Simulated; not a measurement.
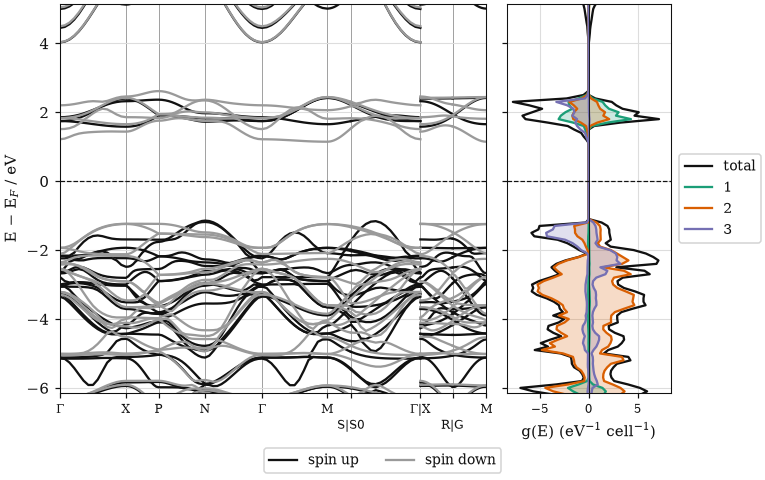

Band structure and density of states. Energies are counted from the Fermi level. The partial curves are projected on Löwdin-orthogonalised atomic shells. Spin-down states are drawn negative.

The material is Sr₂NiWO₆, space group I4/m, 10 atoms in the cell.

DFT r2SCAN, scalar-relativistic, plane waves, PAW, spin-polarised, 8×8×8 k mesh.

### The numbered curves are projections. Which is which? The candidates: Ni 3d, O 2p, W 5d.

1 is W 5d; 2 is O 2p; 3 is Ni 3d.

### Is there a gap? Give its size, its kind and where the band edges lie.

A semiconductor. The gap along this path is 2.29 eV and indirect, from the valence-band top at N to the conduction-band bottom at M; the smallest direct gap is 2.39 eV, at M. The top filled level has spin up and the bottom empty one spin down.

Gaps of Fe, Co and Ni magnets come out somewhat low on these PAW datasets. The run may have settled in a state above the lowest, so this need not be the ground state. Spin-orbit coupling is left out, which matters for W.

Cost: the run behind this (10 atoms in its input, 3 SCF iterations) needed 5.1 min of wall time on 2 threads of virtual AMD Turin (Zen 5), with a peak memory of 2.5 GiB. The host was shared with other jobs. The program was a development build.
